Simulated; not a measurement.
## Electronic structure of Sr₂CaEuSe₂S₂ in real space

Input file:

```
crystal:
  lattice:
    - [4.271350762, 7.3981965368, 1.7e-09]
    - [-4.271350762, 7.3981965368, 1.7e-09]
    - [0.0, 4.9321310229, 6.9958190242]
  atoms:
    - { symbol: Ca, position: [0.9905774475, 0.999730883, 0.0066367889] }
    - { symbol: Eu, position: [0.9927267096, 0.5004763121, 0.0052778251], spin: 7.0 }
    - { symbol: Ca, position: [0.4955095039, 1.0016929854, 0.0088033334] }
    - { symbol: Eu, position: [0.4985185164, 0.4995971932, 0.0068304938], spin: 7.0 }
    - { symbol: S, position: [0.2469783634, 0.2526074273, 0.243188336] }
    - { symbol: S, position: [0.2566609874, 0.7573797536, 0.2393553965] }
    - { symbol: S, position: [0.7521106917, 0.2496810534, 0.2447400437] }
    - { symbol: S, position: [0.7485635574, 0.7488352343, 0.2472141734] }
    - { symbol: Se, position: [0.7497454445, 0.7474500682, 0.7572594418] }
    - { symbol: Se, position: [0.7516359759, 0.2500131666, 0.7546339991] }
    - { symbol: Se, position: [0.2470850632, 0.7530977523, 0.7526099306] }
    - { symbol: Se, position: [0.2440750169, 0.2479609722, 0.7605790611] }
    - { symbol: Sr, position: [0.5032742149, 0.4998508291, 0.4933259062] }
    - { symbol: Sr, position: [0.5006443295, 0.0044579313, 0.4926816073] }
    - { symbol: Sr, position: [0.0035972542, 0.4990150403, 0.4955192019] }
    - { symbol: Sr, position: [0.0037530398, 0.0074476401, 0.4894438782] }
basis:
  ecutwfc: 420
kpoints:
  mp_grid: { grid: [3, 3, 4] }
hamiltonian:
  xc: pbe
scf:
  occupations: { method: gaussian, width: 0.05 }
  lower_state_search: "off"
output:
  forces: true
  stress: true
  eigenvalues: true
  populations: true
  hubbard: { sites: [{ species: Eu, l: f }] }
  write_density: true
  write_potential: true
  elf: true
  volumetric_format: npy
magnetization:
  spin_polarized: true
relax:
  adjacent_minimum: "off"
  f_tol: 0.03
  max_steps: 45
  cell: { stress_tol: 0.2 }
```

Run with:

```sh
dft run input.yaml --threads 8 --pin off --max-ram 14336MiB --backend cpu --events-out ev --progress --plain --runs-dir out
```

The fields are those of the run's last geometry, not of the input's.

No Hubbard U on the f states and no spin–orbit coupling; spin-polarised.

Method: DFT PBE, scalar-relativistic, plane waves, PAW.

Core electrons are frozen (PAW), and the valence fields are smoothed inside the atomic spheres.

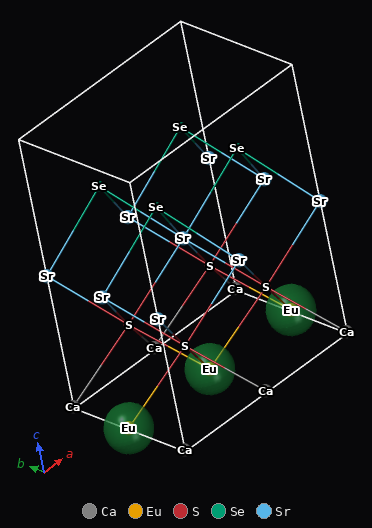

Figure 1. Isosurfaces of the spin density at +0.6 (green) and −0.6 e/Å³ (red), seen slightly off an axis. Sticks mark near contacts.

> Where is the spin, and how is it ordered?

The largest spin moments sit on Eu: +6.8 μB (×2) in one cell of 16 atoms: parallel moments (a ferromagnetic arrangement) in this solution. The cell of the calculation (16 atoms) carries 14.0 μB of net spin moment. Only one sign reaches the isovalue.

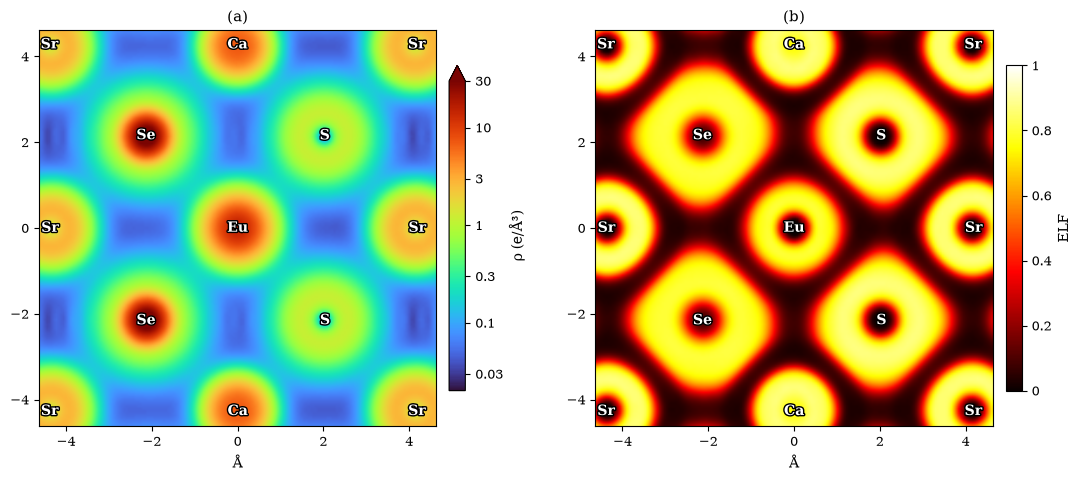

Figure 2. (a) valence charge density (pseudo); (b) electron localisation function on the (110) plane of the calculation cell.

> What does the map show?

- The plane passes through Eu, Ca, S, Se and Sr nuclei.
- Ca–S (2.94 Å): the density is about 0.17 e/Å³ at the midpoint, with its minimum of 0.15 e/Å³ about 1.3 Å from Ca; the ELF peaks at about 0.85 in the valence shell of S, 0.9 Å from its nucleus, and is about 0.30 at the midpoint; no localised pair shows between them.
- Eu–S (2.96 Å): ρ at the midpoint is about 0.21 e/Å³; the ELF peaks at about 0.85 in the valence shell of S, 0.9 Å from its nucleus, and drops to about 0.10 between the two atoms; no shared electron pair shows on this line.
- Ca–Se (3.01 Å): the density is about 0.17 e/Å³ at the midpoint, with its minimum of 0.15 e/Å³ about 1.3 Å from Ca; the ELF is about 0.35 at the midpoint.
- Sr–S (3.01 Å): the density is about 0.17 e/Å³ at the midpoint; the ELF peaks at about 0.85 in the valence shell of S, 0.9 Å from its nucleus, and drops to about 0.10 between the two atoms; no shared electron pair shows on this line.
- Eu–Se (3.04 Å): the density is about 0.2 e/Å³ at the midpoint; the ELF is about 0.20 at the midpoint (no localised pair shows between them).
- Between the atoms the lowest density in this plane is 0.03 e/Å³.
- The features right at Eu, Ca and Sr lie inside the PAW spheres, where the map follows smoothed inner orbitals and isn't to be read closely.

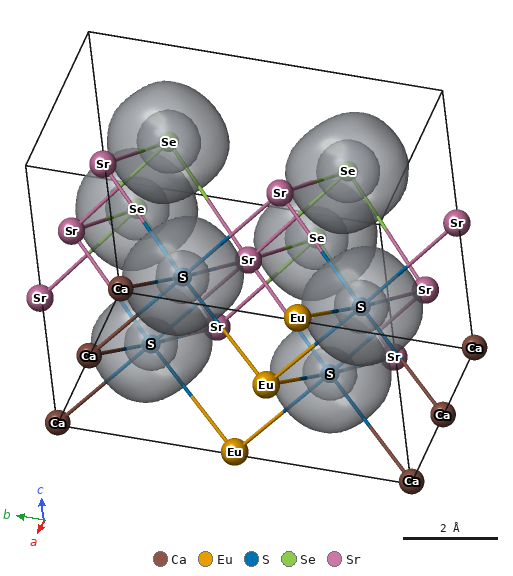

Figure 3. Isosurface of the electron localisation function at 0.75 (grey), seen at an oblique angle. Only the valence region is drawn (cores and ρ < 0.01 e/Å³ removed). Sticks mark near contacts.

> Where are the electrons localised?

The surface consists of four regions wrapped around S (the valence shell of each) and four regions wrapped around Se (the valence shell of each), counted in one cell of 16 atoms. Regions shared between cells count once.

> Metal or insulator at this level of theory?

It is metallic or semimetallic at this level of theory: no gap opens.

Cost: the PBE cell relaxation behind this (16 atoms in its input) took 4.8 min of wall time on 8 threads of Arm Neoverse V2, with a peak memory of 3.1 GiB. The host was shared with other jobs. The program was a development build.
